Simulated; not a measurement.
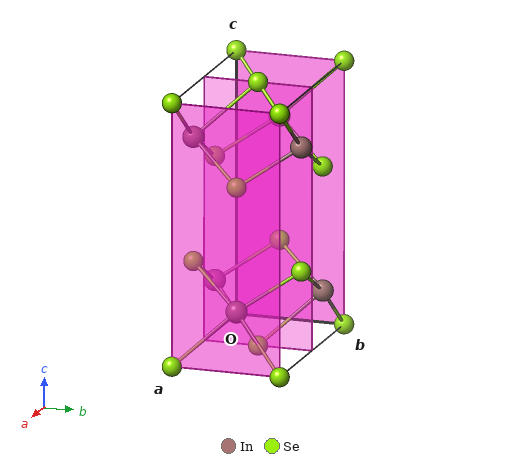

Crystal: In2Se3, coordinates from a relaxation with DFT, r2SCAN+rVV10, plane waves, PAW. Every member of one family of equally spaced planes, hx + ky + lz = a whole number, that cuts the unit cell is shaded (one member passes through the origin O). The drawing is computed from the coordinates (standard cell, symmetry found to 0.002 Å).

a = 6.855 Å, b = 3.958 Å, c = 9.538 Å, α = 90.00°, β = 90.01°, γ = 90.00°.

### What are the Miller indices?

(2 0 0); the opposite sign names the same planes. The member next to the origin meets the axes a at 1/2, b never, c never.

### What is the spacing?

d = 3.428 Å.

### Which atoms of the cell lie in these planes (within 0.03 Å)?

2 of the 6 Se.

Timing: the r2SCAN+rVV10 relaxation behind this (5 atoms in its input) took 3.6 min (wall time) on 2 threads of AMD EPYC 7R13 (Zen 3), with a peak memory of 1.3 GiB. The host was shared with other jobs. The program was a development build.
